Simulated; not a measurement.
System: VO₂, space group P4_2/mnm (No. 136).

Starting cell:
```xyz
6
Lattice="4.5072 0.0000 0.0000 0.0000 4.5072 0.0000 0.0000 0.0000 3.0444" Properties=species:S:1:pos:R:3 pbc="T T T"
V     2.2536    2.2536    1.5222
V     0.0000    0.0000    0.0000
O     0.9031    3.6041    1.5222
O     3.6041    0.9031    1.5222
O     3.1567    3.1567    0.0000
O     1.3505    1.3505    0.0000
```

How it was computed, with an electronic-structure code: plane-wave DFT, collinear spins; energies at scaled volumes of the given cell, shape and fractions fixed, counted from the fit's minimum, third-order Birch-Murnaghan fit. Level: revPBE with D3(BJ), collinear spin.

k mesh 6×6×9; occupations Fermi–Dirac; smearing width 0.05 eV; potentials built-in PAW; wave cutoff 420 eV; density cutoff 1680 eV.

What does the calculation give for the energy and pressure against volume? The volume takes the values 9.69, 9.90, 10.10, 10.31, 10.51, 10.72, 10.93 Å³/atom.

A third-order Birch–Murnaghan fit gives V0 = 9.74 Å³/atom, B0 = 249 GPa and B′ = 4.6. The energy rises from 0.25 meV/atom at volume 9.69 Å³/atom to 89.94 meV/atom at 10.93 Å³/atom. The pressure falls from 1.37 GPa at volume 9.69 Å³/atom to −21.91 GPa at 10.93 Å³/atom, and changes sign near 9.74 Å³/atom.

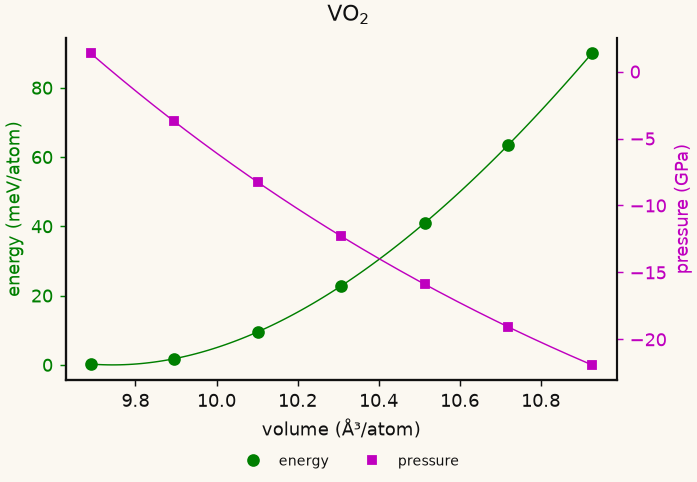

Note: the functional was run on potentials made for another functional; the atomic fractions, and in a volume scan the shape, are frozen while scaling, which makes layered, chain and framework solids too stiff.

Time and hardware: the revPBE+D3(BJ) equation of state behind this (6 atoms in its input) took 74 s (wall time) on 2 threads of Arm Neoverse V1. The host was shared, so the time is rough. The program was a development build.
